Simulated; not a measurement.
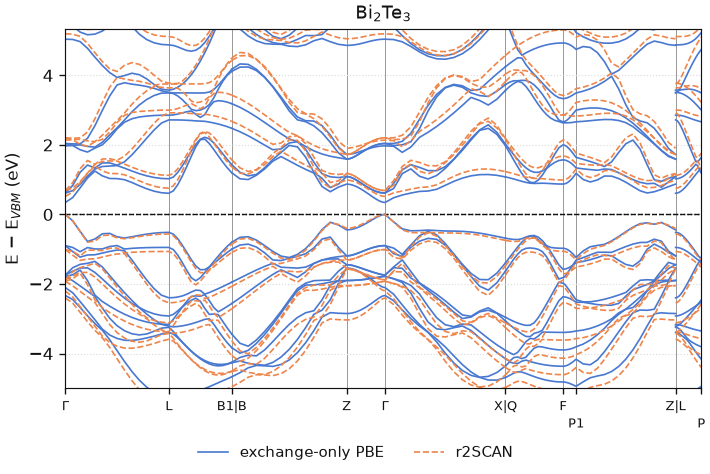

Band structures of Bi₂Te₃, space group R-3m (No. 166), 5 atoms in the primitive cell (a = 4.386 Å, c = 30.497 Å (hexagonal axes)), by two methods on the same cell. Each is counted from its own valence-band top.

> How do the methods compare?

exchange-only PBE gives a gap of 0.34 eV along the path and r2SCAN gives a gap of 0.52 eV along the path. Over the top 3 filled bands the two differ by 0.09 eV on average.

Settings. exchange-only PBE: exchange-only PBE, built-in PAW, no spin polarisation, no spin-orbit coupling, 7×7×7 k mesh, 420 eV cutoff, Fermi-Dirac smearing of 0.05 eV. r2SCAN: built-in PAW, no spin polarisation, no spin-orbit coupling, 7×7×7 k mesh, 500 eV cutoff, Fermi-Dirac smearing of 0.05 eV.

In reduced coordinates of the cell that was run, L is (0.5, 0, 0), B1 is (0.5, 0.177, −0.177), B is (0.823, 0.5, 0.177), Z is (0.5, 0.5, 0.5), X is (0.339, 0, −0.339), Q is (0.661, 0.339, 0), F is (0.5, 0.5, 0), P1 is (0.661, 0.661, 0.177) and P is (0.823, 0.339, 0.339). The cell is at 10 GPa in exchange-only PBE and 1 GPa in r2SCAN. Spin-orbit coupling is left out, which matters for Bi and Te and can close so small a gap. The PAW data sets were made with another functional. With spin-orbit coupling the bands at Γ invert, which makes this a topological insulator.

Of two timed runs behind this (inputs of 5 atoms), the shorter needed 29 s of wall time and the longer 30 s, on 2 threads of Arm Neoverse V1 or Intel Xeon Platinum 8488C (Sapphire Rapids). For example: r2SCAN band structure, 30 s. The hosts were shared, so the times are rough. The program was a development build.
